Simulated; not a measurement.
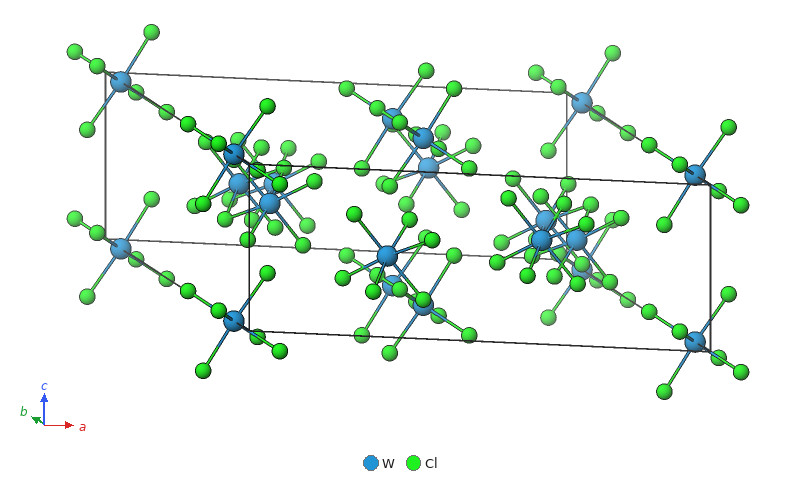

This ball-and-stick model is shown slightly off an axis. The wireframe shows the conventional unit cell. Some neighbours outside the box are added.

Lattice: a = 19.008 Å, b = 18.629 Å, c = 6.659 Å, α = 90.00°, β = 96.08°, γ = 90.00°.

The bonds drawn are Cl–W up to 2.89 Å (cut-off distances).

The composition is WCl₅.

To which lattice type does it belong?

Base-centred monoclinic.

Describe the environment of the W atoms.

Six Cl in a distorted octahedral arrangement at about 2.3 to 2.5 Å.

What is the topology of the bonding, in broad terms?

The bonds build separate W2Cl10 groups.

The model was built from a structure listed in the Materials Project. This is the structure after a relaxation with DFT PBE, scalar-relativistic, plane waves, PAW.

The PBE cell relaxation behind this (36 atoms in its input) took 11 min on 8 threads of Intel Xeon Platinum 8375C (Ice Lake), with a peak memory of 10 GiB. The host was shared, and the program was a development build.
